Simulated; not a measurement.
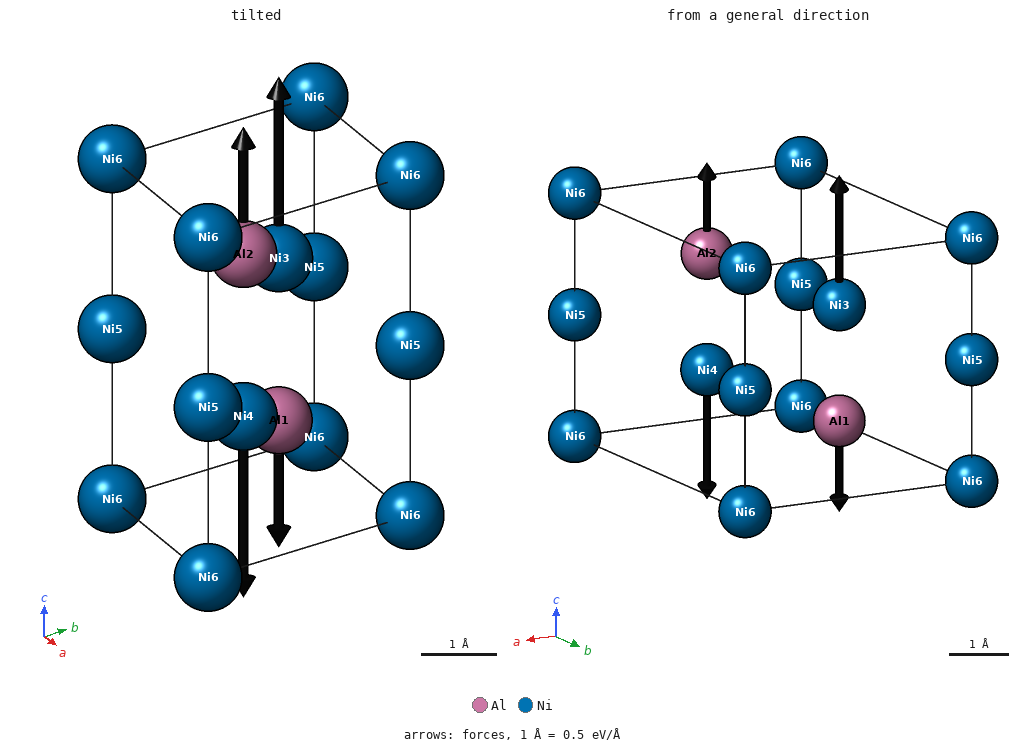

The image is a spheres-only drawing of a crystal, viewed slightly off an axis and from a general direction. The frame is the simulation cell; atoms at its boundary are shown with their periodic copies. The arrows are the computed forces on the atoms.

System: AlNi2. The calculation used DFT PBE, scalar-relativistic, plane waves, PAW, with 420 eV cutoff, k-points on a 12×12×8 grid, Gaussian smearing of 0.1 eV, no spin polarisation (a spin-restricted run, not always the ground state).

Q: Is the structure at a minimum of the energy?

A: No. The atoms still feel forces of up to about 1 eV/Å, far above a usual threshold of 0.01 to 0.03 eV/Å.

Q: Which atom has the biggest force on it?

A: Ni3 and Ni4, about 1 eV/Å.

Origin of the cell: a structure listed in the Materials Project. The cell was then strained or its atoms displaced on purpose. It went into a calculation with the program.

The PBE single point behind this (6 atoms in its input) needed 14 s of wall time on one thread (processor not recorded). Command: `dft run input.yaml --threads 1 --pin off --max-ram 2560MiB --backend cpu --events-out ev --progress --plain --runs-dir out`. The program was a development build.
